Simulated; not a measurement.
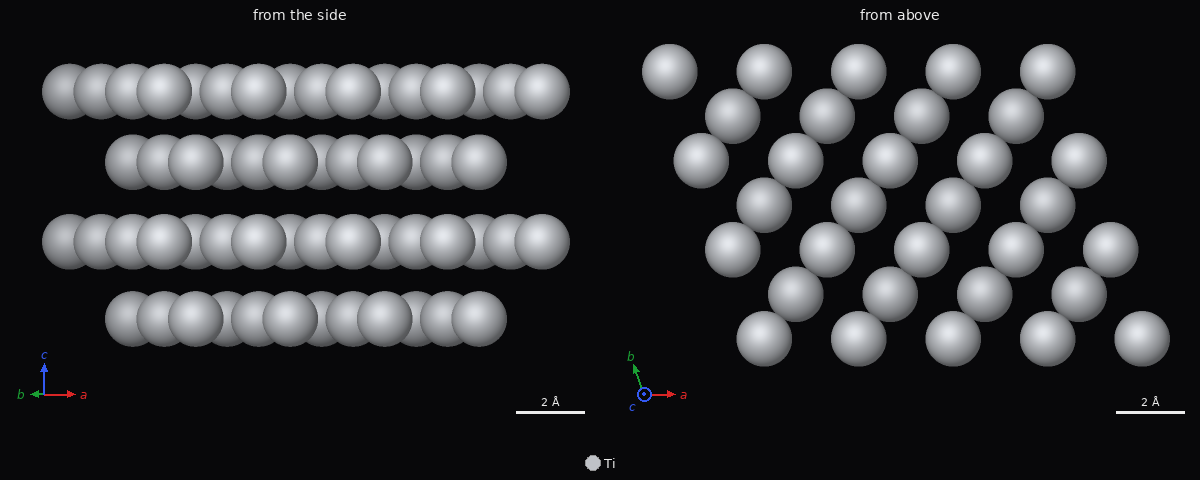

A spheres-only picture of a periodic slab, seen from the side and from above. The surface normal points up in side views; the vacuum is left out. 4×3 cells are drawn in the plane, with atoms at the edges repeated.

The cell holds 4 Ti. The slab was cut from bulk Ti (Im-3m).

**Estimate the thickness.**

About 7 Å from the lowest to the highest atom.

**What is the stacking of atomic planes, top to bottom?**

Four planes: Ti / Ti / Ti / Ti.

**Which crystal face is exposed?**

(1 1 0).

All computed values are from DFT r2SCAN, scalar-relativistic, plane waves, PAW. Settings: an energy cutoff of 500 eV, an 11×11×1 grid in reciprocal space, Gaussian smearing of 0.1 eV, no spin polarisation.

**How much energy takes an electron from the Fermi level to the vacuum on each side?**

4.47 eV at the top and 4.43 eV at the bottom.

The starting point was a structure based on an entry of the Crystallography Open Database, from which, or from its relaxed cell, a slab was cut. The atoms were relaxed in a fixed cell with DFT r2SCAN, scalar-relativistic, plane waves, PAW, but for two held in place.

Time and hardware: a run of the r2SCAN relaxation behind this (4 atoms in its input) took 91 s on one thread of Intel Xeon 6975P-C (Granite Rapids), with a peak memory of 0.95 GiB. Command: `dft run input.yaml --threads 1 --pin off --max-ram 2560MiB --backend cpu --events-out ev --progress --plain --runs-dir out`. The host was shared, so the time is rough. The program was a development build.
